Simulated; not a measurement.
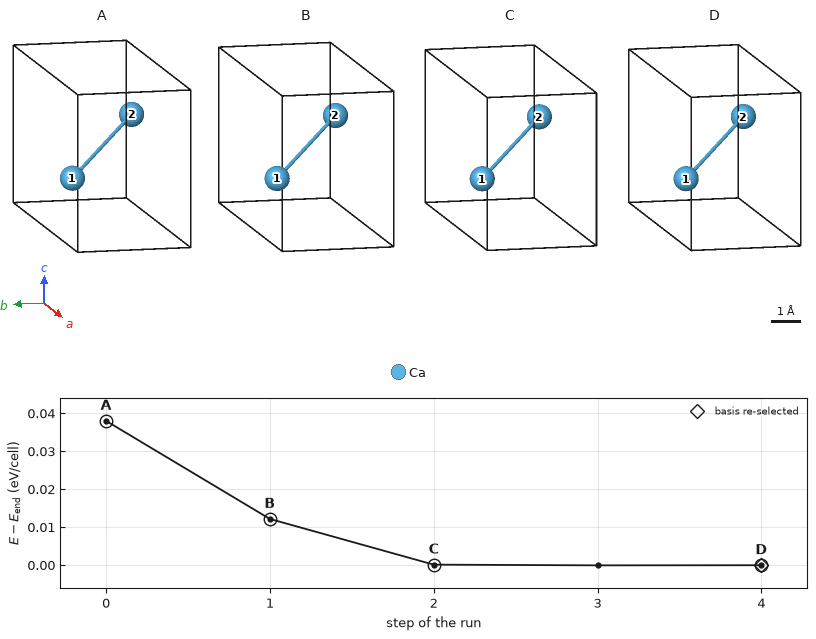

Frames of a relaxation of a crystal of Ca (set up in P6_3/mmc), marked on the history of the run. A ball-and-stick model of the cell of the calculation, seen from a free direction.

The calculation used an electronic-structure code, DFT PBEsol, scalar-relativistic, plane waves, PAW. Settings: plane-wave cutoff 420 eV; k-point mesh 12 × 12 × 8; occupations gaussian; smearing width 0.1 eV; no spin polarisation; cell and atoms relaxed; force threshold 0.005 eV/Å; at most 80 steps.

Question: What happens along the run?

Answer: No atom moves by more than 0.005 Å relative to the cell. The drawn cell changes as follows: a = b 3.980 → 3.854 Å (−3.2 %), c 6.520 → 6.340 Å (−2.8 %); the volume changes by −8.8 %. Some distances before and after: Ca1–Ca1 3.980 → 3.854 Å, Ca1–Ca2 3.988 → 3.873 Å. The space group stays P6_3/mmc (No. 194). After 3 accepted moves (4 points after the start) the energy has fallen by 38.0 meV per cell of the calculation. All forces vanish by symmetry, so only the cell relaxes. The pressure goes from −1.44 to −0.01 GPa. At 1 point the geometry stayed and the basis and grid were re-selected for the new cell (energy shift of less than 0.05 meV per cell of the calculation at most each time). Cost: 25 s on 1 thread of Arm Neoverse V2 (shared host), peak memory 0.39 GiB. Energy changes below include the shifts from bases selected anew. From step 0 to 1: volume −4.0 %, energy −25.8 meV per cell of the calculation. From step 1 to 2: volume −5.7 %, energy −12.0 meV per cell of the calculation. From step 2 to 4: volume +0.7 %, energy −0.2 meV per cell of the calculation.
